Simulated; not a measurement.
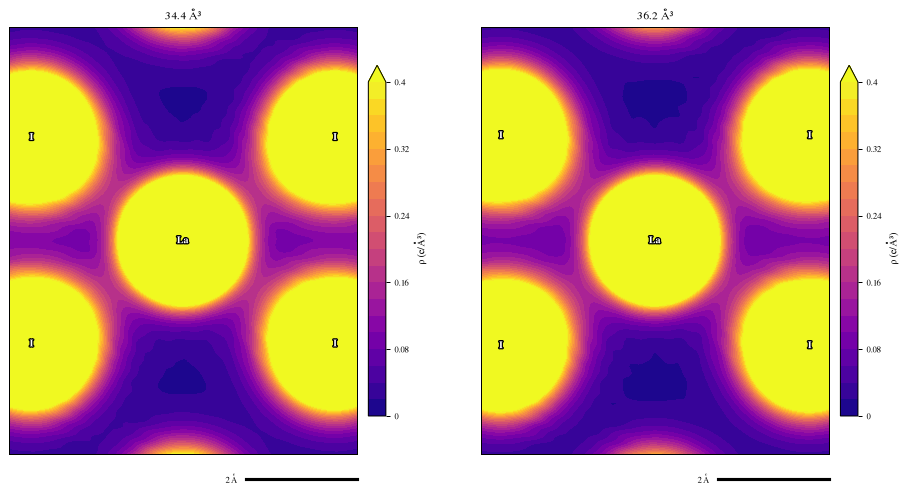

LaI₂. The valence electron density of cells scaled evenly to different volumes (given per atom above each panel), on the (001) plane of each (indices in the axes of the cell below), at one length scale and on one colour scale.

Computed without spin polarisation.

Level of theory: DFT, PBEsol, PAW with the program's default frozen-core files, scalar-relativistic.

The density is the valence pseudo-density of a PAW calculation; it isn't the true density close to the nuclei.

The largest cell:

```yaml
crystal:
  lattice:
    - [-3.93503, 3.93503, 0.00000]
    - [1.96751, -1.96751, 7.00821]
    - [0.00000, 3.93503, 0.00000]
  atoms:
    - { symbol: La, position: [0.00000, 0.00000, 0.00000] }
    - { symbol: I, position: [0.36500, 0.73000, 0.00000] }
    - { symbol: I, position: [0.63500, 0.27000, 0.00000] }
```

| volume (Å³/atom) | La–I contact in the plane (Å) | ρ at its midpoint (e/Å³) | pressure (GPa) | 
| --- | --- | --- | --- |
| 34.38 | 3.308 | 0.179 | 0.4 | 
| 35.46 | 3.343 | ? | ? | 
| 36.17 | 3.365 | 0.163 | −1.6 | 

> Estimate the missing row, and compare with the calculation.

Over the known rows ln ρ falls by 1.64 per Å of La–I distance (the line through the two), which gives 0.169 e/Å³ at 3.343 Å; the calculation gives 0.168 e/Å³. For the pressure, a straight line in volume between the neighbouring rows gives −0.8 GPa; the calculation gives −0.9.

Run times: 3 timed runs behind this (inputs of 3 atoms) took 11 to 17 s of wall time each, on one thread of Intel Xeon Platinum 8488C (Sapphire Rapids) or Intel Xeon Platinum 8559C (Emerald Rapids). Launch command: `dft run input.yaml --threads 1 --pin off --max-ram 4096MiB --backend cpu --events-out ev --progress --plain --runs-dir out`. The hosts were shared with other jobs. The program was a development build.
